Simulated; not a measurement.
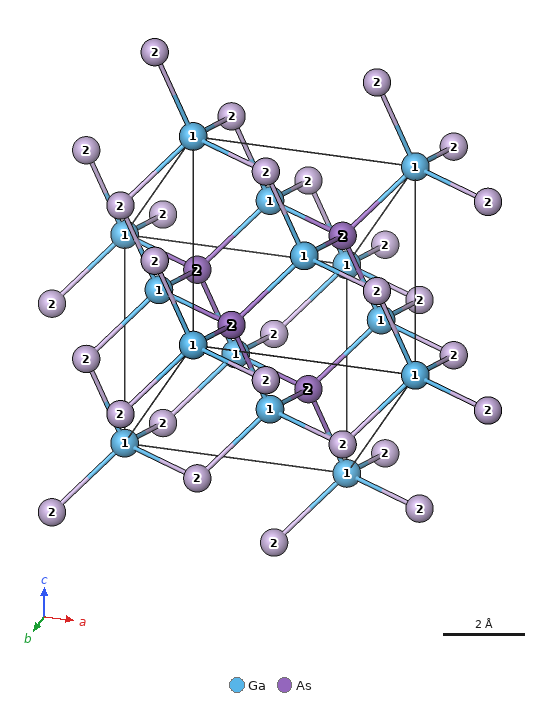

Figure 1. The structure (ball-and-stick view of the cell 4 times as large as that of the calculation, set on its symmetry axes, seen at an oblique angle; neighbours outside the cell are drawn fainter; atoms are numbered from 1 in the order of the input).

GaAs: single-point calculation

The run: single-point calculation of GaAs (F-43m, 2 atoms in the cell). Method and program: DFT, PBEsol, plane waves, PAW, no spin polarisation.

The structure derives from an entry of the Crystallography Open Database. Figures and captions count atoms from 1; the log counts them from 0 in places.

Output:
```
scf.n_extra_bands = 1 over 14 filled bands (N_el = 28.0): the run solves 15 bands
Engine: dft, x86_64-unknown-linux-gnu
Pseudopotentials: kind: paw
Pseudopotential: Ga, paw, valence charge 13, recommended cutoff 420 eV (normal), Ga.paw
Pseudopotential: As, paw, valence charge 15, recommended cutoff 420 eV (normal), As.paw
Functional definition: PBEsol
  exchange = pbesol_x
  correlation = pbesol_c
Crystal: 2 atoms, lattice volume = 47.563 Å³
Basis set: ecut = 420 eV, 941 PW (Γ), exchange–correlation on 60×60×60 points (8 copies of the dense FFT grid, shifted against one another)
Bands: 15, of which v1, the nominal top of the filled ones, is band 14 counted from 1 (13 counted from 0)
Symmetry: 24 space group operations
Space group: F-43m (ITA 216), of the structure as read, at distance tolerance 3.6e-5 Å
k-points: 47 of 1000 (time reversal used)
Non-local potential: Ga, projectors of the file, l = 0: 2, l = 1: 2, l = 2: 3, l = 3: 1
Non-local potential: As, projectors of the file, l = 0: 2, l = 1: 2, l = 2: 3, l = 3: 1
PAW form: soft (Blöchl's): semilocal exchange-correlation on the pseudo side does not see the compensation charge
PAW frozen core: Ga, regenerated for the run's functional, and the local potential with it (the file was generated under x = pbe(κ = 0.804, μ = 0.2195149727645171), c = pbe(β = 0.06672455060314922))
PAW frozen core: As, regenerated for the run's functional, and the local potential with it (the file was generated under x = pbe(κ = 0.804, μ = 0.2195149727645171), c = pbe(β = 0.06672455060314922))
PAW one-centre angular grid: Ga, 590 points (default); XC on 64 Gauss nodes
PAW one-centre angular grid: As, 590 points (default); XC on 64 Gauss nodes
Initial density: superposition of atomic densities (neutral atoms: chi_scale 0, normalization atom), corrected by the library's trained network
Initial wavefunctions: pseudopotential atomic-orbital guess
Functional: x = pbesol(κ = 0.804, μ = 0.12345679012345678), c = pbesol(β = 0.046)
SCF iter   1: F=—  HF=-8556.839937 eV  |F-HF|=—  |Δ(HF+E_count)|=         —  Δρ=3.48e-3  dr2=9.28e-3  ethr=1.77e-3  ⟨swp⟩=6.0  Hψ=3270  notcnv=0
preconditioner: auto → Resta (q_TF=auto, 2.498 Å⁻¹)  ε∞=4.2  [insulator: Δε(μ)=0.054 eV  Ē_g=12.747 eV  σ=0.010 eV  W_gap=1.00  n_scr=14 (ndim 4)  ℏωp=22.8 eV  f_vac=0.105  D(μ)=0.00/eV (n_scr^D=0)  ε∞_Penn≈4.2]
SCF iter   2: F=—  HF=-8556.836984 eV  |F-HF|=—  |Δ(HF+E_count)|=   2.95e-3  Δρ=1.74e-3  dr2=2.47e-3  ethr=3.32e-5  ⟨swp⟩=2.5  Hψ=1520  notcnv=0
SCF iter   3: F=—  HF=-8556.836678 eV  |F-HF|=—  |Δ(HF+E_count)|=   3.06e-4  Δρ=5.71e-4  dr2=3.02e-4  ethr=8.82e-6  ⟨swp⟩=2.0  Hψ=925  notcnv=0
SCF iter   4: F=—  HF=-8556.836724 eV  |F-HF|=—  |Δ(HF+E_count)|=   4.54e-5  Δρ=2.11e-4  dr2=4.06e-5  ethr=1.08e-6  ⟨swp⟩=2.4  Hψ=1360  notcnv=0
SCF iter   5: F=—  HF=-8556.836739 eV  |F-HF|=—  |Δ(HF+E_count)|=   1.57e-5  Δρ=1.39e-4  dr2=6.17e-6  ethr=1.45e-7  ⟨swp⟩=2.1  Hψ=1143  notcnv=0
SCF iter   6: F=—  HF=-8556.836741 eV  |F-HF|=—  |Δ(HF+E_count)|=   1.93e-6  Δρ=3.80e-5  dr2=6.68e-7  ethr=2.20e-8  ⟨swp⟩=2.0  Hψ=1126  notcnv=0
SCF iter   7: F=—  HF=-8556.836742 eV  |F-HF|=—  |Δ(HF+E_count)|=   7.94e-7  Δρ=2.07e-5  dr2=1.33e-7  ethr=3.57e-10  ⟨swp⟩=5.4  Hψ=3406  notcnv=0
SCF iter   8: F=-8556.836742 eV  HF=-8556.836742 eV  |F-HF|=4.07e-8  |Δ(HF+E_count)|=   1.98e-7  Δρ=8.65e-6  dr2=2.36e-8  ethr=3.57e-10  ⟨swp⟩=4.5  Hψ=3043  notcnv=0
SCF 1 converged in 8 iterations: F = -8556.836742 eV  dr2 = 2.36e-8
  greatest PAW one-centre occupation: 0.999 electrons in one spin orbital (limit 2), on the As atom at site 1 (counted from 0), in its partial waves of l = 2
SCF converged after 8 iterations
Free energy (F): -8556.836742 eV
Harris-Foulkes:  -8556.836742 eV  (|F-HF|=4.07e-8)
Internal energy: -8556.836742 eV  (E = F + TS)
E sigma→0 (E₀):  -8556.836742 eV
Fermi energy:    7.404774 eV
--- Per-component energies (eV) ---
  E_band       = -332.633722
  E_kinetic    = 218.042964
  E_local      = -3993.300264  (includes V_loc(G=0)·N_el)
  E_nonlocal   = -242.285381
  E_hartree    = 2001.136721
  E_xc         = -146.506528
  E_vxc        = -136.460668  (∫ρ·V_xc dr)
  E_paw        = -3742.895027  (= ΣΔE_a)
  E_vpaw       = -180.898256  (= ΣTr[D̂ρ^β])
  E_aug_tail   = -0.000106  (compensation charges beyond the density's cutoff)
  E_ewald      = -2652.858528
  E_core_change = 1.829407  (= ΣΔE_core)
  E_smearing   = -0.000000  (= −TS)
  E_closure    = 0.000000  (closes the sum)
  Σ components = -8556.836742   (vs F -8556.836742, Δ=0.00e0)
--- Forces (eV/Å), atoms counted from 1 ---
  atom   1  Ga    -0.00000000     0.00000000    -0.00000000
  atom   2  As     0.00000000    -0.00000000     0.00000000
  max |Σ_I F_I| component: 1.85e-16 eV/Å
--- Stress (GPa, compression-positive) ---
       -3.007983       0.000000      -0.000000
        0.000000      -3.007983       0.000000
       -0.000000       0.000000      -3.007983
  P = ⅓ Tr σ = -3.0080 GPa (-30.080 kbar)
--- Band table (eV; the first three rows and the last of 47) ---
  k-point 0: bands = ["-27.7481", "-27.7481", "-27.7481", "-27.7399", "-27.7399", "-7.3303", "-7.3303", "-7.3303", "-7.2628", "-7.2628", "-5.0245", "7.3701", "7.3701", "7.3701", "7.4379"]
  k-point 1: bands = ["-27.7481", "-27.7480", "-27.7480", "-27.7399", "-27.7399", "-7.3374", "-7.3283", "-7.3283", "-7.2629", "-7.2629", "-4.9153", "5.7714", "7.2230", "7.2230", "8.5458"]
  k-point 2: bands = ["-27.7480", "-27.7479", "-27.7479", "-27.7399", "-27.7399", "-7.3549", "-7.3235", "-7.3235", "-7.2629", "-7.2629", "-4.6019", "4.0891", "6.9030", "6.9030", "8.7086"]
  k-point 46: bands = ["-27.7481", "-27.7474", "-27.7467", "-27.7401", "-27.7394", "-7.4146", "-7.3024", "-7.2924", "-7.2732", "-7.2584", "-2.6911", "0.9176", "4.1064", "4.2783", "11.1737"]
```

This output came from the following input.

Input:
```yaml
crystal:
  lattice:
    - [0.0, 2.8757276588, 2.8757276588]
    - [2.8757276588, 0.0, 2.8757276588]
    - [2.8757276588, 2.8757276588, 0.0]
  atoms:
    - { symbol: Ga, position: [0.0, 0.0, 0.0] }
    - { symbol: As, position: [0.75, 0.75, 0.75] }
basis:
  ecutwfc: 420
kpoints:
  mp_grid: { grid: [10, 10, 10] }
hamiltonian:
  xc: pbesol
scf:
  occupations: { method: gaussian, width: 0.01 }
  n_extra_bands: 1
  mixing: { algorithm: msr1, beta: 0.5, ndim: 4 }
output:
  forces: true
  eigenvalues: true
  stress: true
```

Launch command:
```bash
dft run input.yaml --threads 1 --pin off --max-ram 3072MiB --backend cpu --events-out ev --progress --plain --runs-dir out
```

Results in brief:

```json
{"quantity": "outcome", "value": "converged"}
{"quantity": "space group (tolerance 0.01 Å)", "value": "F-43m (216)"}
{"quantity": "electrons treated", "value": "28"}
{"quantity": "free energy", "value": "−8556.8367 eV"}
{"quantity": "Fermi energy", "value": "7.405 eV"}
{"quantity": "gap on the k-point mesh", "value": "0.07 eV"}
{"quantity": "pressure", "value": "−3.01 GPa"}
{"quantity": "largest force (length of the vector)", "value": "under 0.001 eV/Å"}
{"quantity": "hardware", "value": "1 thread of Intel Xeon @ 2.50GHz (Skylake/Cascade Lake), 192 GiB of memory available, shared host"}
{"quantity": "wall time", "value": "5.4 s"}
{"quantity": "peak memory", "value": "0.41 GiB"}
```

Settings noted for this run: scf.n_extra_bands set to 1; scf.mixing.algorithm set to msr1; scf.mixing.beta set to 0.5; scf.mixing.ndim set to 4.
